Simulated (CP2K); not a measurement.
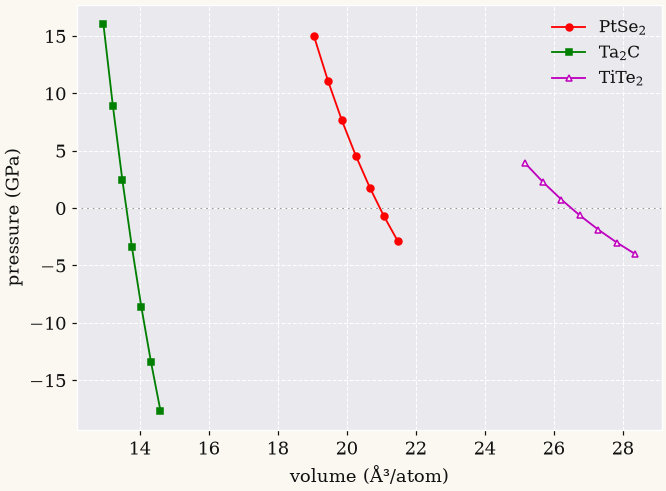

The picture above shows the pressure against volume, with one curve for each compound, for PtSe₂, Ta₂C and TiTe₂ (all in space group P-3m1 (No. 164)).

Calculation (CP2K 2026.2): DFT in Gaussian orbitals with a plane-wave density, no spin polarisation; energies at scaled volumes of the given cell, shape and fractions fixed, counted from the fit's minimum, third-order Birch-Murnaghan fit. Level: PBEsol.

| setting | value |
| --- | --- |
| occupations | Fermi–Dirac |
| smearing width | 0.05 eV |
| potentials | GTH PBE with UZH TZVP basis |
| density cutoff | 6123 eV |

Settings that differ: PtSe2: k mesh 8×8×5; Ta2C: k mesh 10×10×6; TiTe2: k mesh 8×8×4.

### Order the curves by fitted equilibrium volume, smallest first.

Ta₂C 13.610, PtSe₂ 20.958, TiTe₂ 26.499 Å³/atom.

### Order the curves by fitted bulk modulus, smallest first.

TiTe₂ 68.1, PtSe₂ 124.7, Ta₂C 290.5 GPa.

Caveats: spin-orbit coupling left out, heavy elements (PtSe2); the atomic fractions, and in a volume scan the shape, are frozen while scaling, which makes layered, chain and framework solids too stiff.

Timing: 3 timed runs behind this (PBEsol equation of state; inputs of 3 atoms) took 2.5 to 16 min of wall time each, on one thread of Arm Neoverse V2. The hosts were shared with other jobs, which can slow a run.
